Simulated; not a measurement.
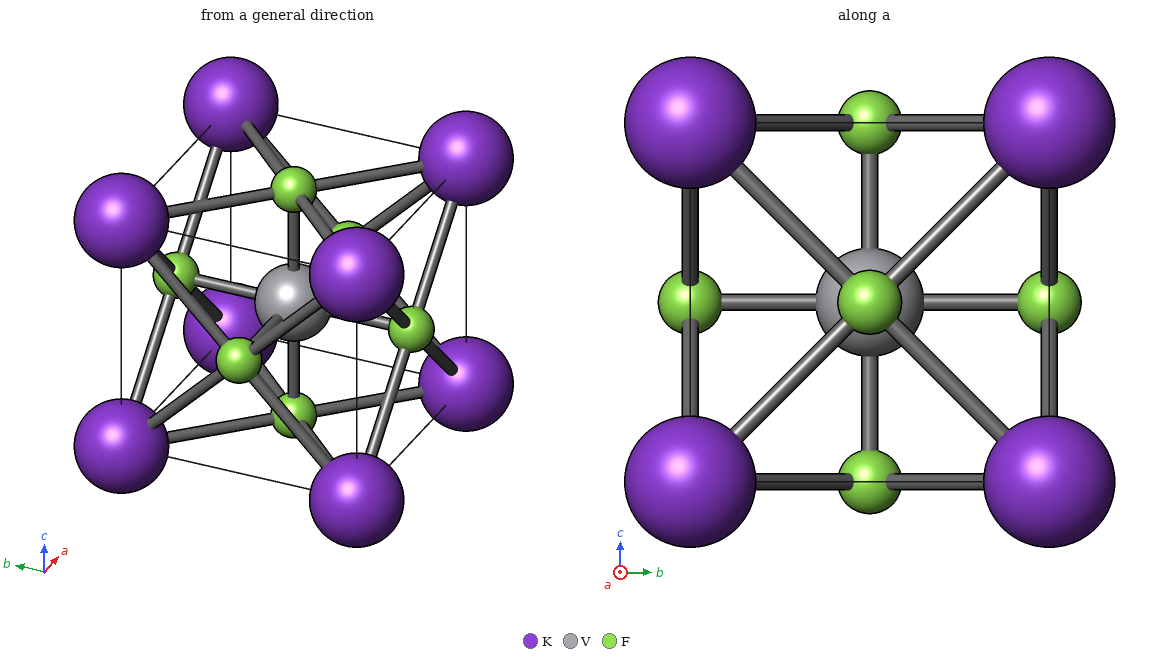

A ball-and-stick rendering, viewed from a general direction and along the a axis. The conventional unit cell is drawn as a box.

The cell measures a = 4.05 Å, b = 4.05 Å, c = 4.05 Å, α = 90.00°, β = 90.00°, γ = 90.00°.

**What is the formula unit?**

KVF$_{3}$. The cell holds 1 K, 1 V, 3 F, counting shared atoms by their share.

**What space-group symmetry does the structure have?**

Pm-3m (No. 221), with K on 1a, V on 1b and F on 3c.

**Identify the structure type.**

Cubic perovskite.

**Which atoms are bonded to V?**

Six F in an octahedral arrangement at about 2.0 Å.

**Describe the bonded network.**

The bonds build a three-dimensional framework.

The initial geometry was a structure based on an entry of the Crystallography Open Database. The cell was then strained or its atoms displaced on purpose. The program was used for an electronic-structure calculation on it.

At this level of theory the cell isn't at rest (compressed, at 8 GPa), so its distances can differ from those at equilibrium, the more so the softer the solid.

Timing: the PBE single point behind this (5 atoms in its input) took 26 s on one thread (processor not recorded). Launch command: `dft run input.yaml --threads 1 --pin off --max-ram 2560MiB --backend cpu --events-out ev --progress --plain --runs-dir out`. The program was a development build.
